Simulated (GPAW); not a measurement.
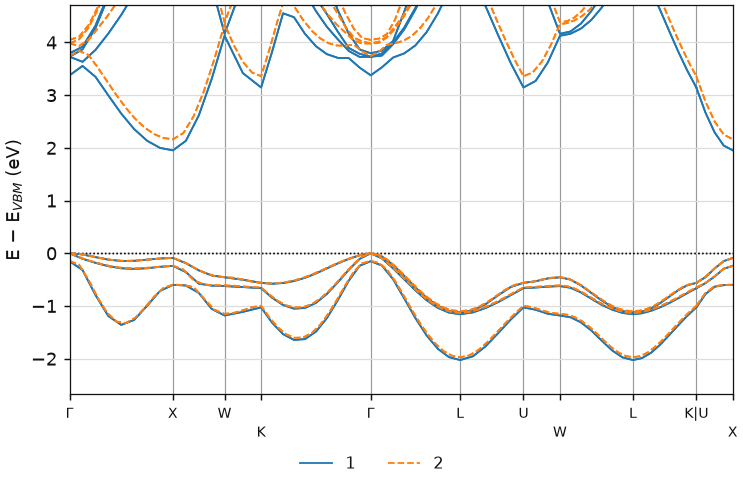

Band structures of rocksalt BaS, space group Fm-3m (No. 225), 2 atoms in the primitive cell (cubic a = 6.387 Å), by two methods on the same cell. Each is counted from its own valence-band top.

> Which curve is which? The methods: PBEsol+SOC, TPSS+SOC.

1 is PBEsol+SOC; 2 is TPSS+SOC. PBEsol+SOC gives a gap of 1.95 eV along the path and TPSS+SOC gives a gap of 2.16 eV along the path.

Settings. PBEsol+SOC: PAW data sets generated in the run's folder for this functional, spin-orbit coupling, no magnetisation, 7×7×7 k mesh, 600 eV cutoff, Fermi-Dirac smearing of 0.05 eV (GPAW 26.7.0). TPSS+SOC: GPAW PAW data sets (gpaw-data 1.2.1), spin-orbit coupling, no magnetisation, 7×7×7 k mesh, 600 eV cutoff, Fermi-Dirac smearing of 0.05 eV (GPAW 26.7.0).

Spin-orbit coupling was added after a scalar SCF, so levels and gaps hold it while energy, forces, pressure and moments don't. This program's spin-orbit splittings come out too wide for heavy elements. LDA, GGA and most meta-GGA functionals understate gaps. TPSS+SOC: the PAW data sets were made with another functional.

Wall times with 2 atoms in the input: PBEsol band structure, 41 s; TPSS band structure, 3.3 min. They ran on one thread of Intel Xeon Platinum 8488C (Sapphire Rapids). Each time covers all that its run computed. The hosts were shared with other jobs, which can slow a run.
